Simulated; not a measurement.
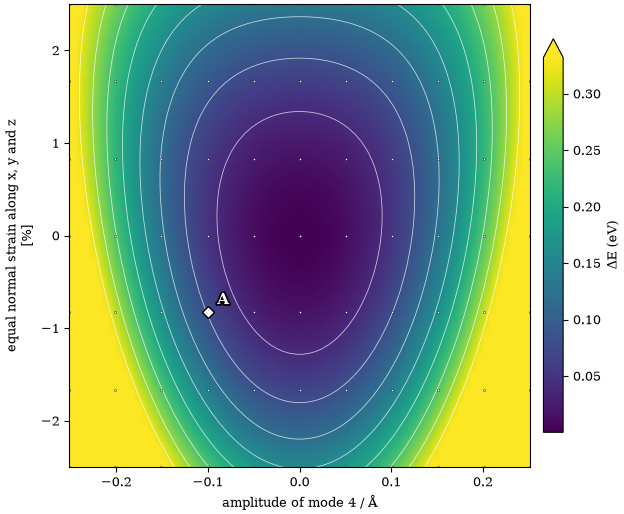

ZrO₂ (Fm-3m, No. 225; 3 atoms in the cell). The energy is mapped over a normal mode and a strain (zone-centre modes of the 3-atom cell of this scan) (x, y and z along the cube axes). The first coordinate is: amplitude of mode 4 (245 cm⁻¹), largest displacement in the unstrained cell; the second: equal normal strain along x, y and z. Nothing is relaxed (the pattern is fixed in fractional coordinates). Grid: 11 × 7 points; 42 points were computed and 35 follow by symmetry. Points are written as (first, second). Energies: eV per cell, counted from the lowest grid point. These are results of DFT PBEsol, scalar-relativistic, plane waves, PAW, not measurements. Settings: cutoff 520 eV, k-mesh 8×8×8, gaussian smearing 0.05 eV, no spin polarisation.

The picture shows a smooth colour map with a few white contour lines, dots at the grid points, one colour for all values above the top of the scale, the point A. Between grid points the surface is interpolated.

**Is A at rest? If not, where is it pushed?**

A, at (−0.100 Å, −0.83 %), is not a stationary point. The computed force is 1.3 eV for each Å towards larger values of the first coordinate and 0.053 eV for each 1 % towards larger values of the second coordinate.

PAW datasets: the set soft_1.

Time and hardware: the run behind this (3 atoms in its input) took 4.5 min on one thread of Arm Neoverse N1. Command: `dft run input.yaml --threads 1 --pin off --max-ram 2048MiB --backend cpu --events-out ev --progress --plain --runs-dir out`. The host was shared with other jobs. The program was a development build.
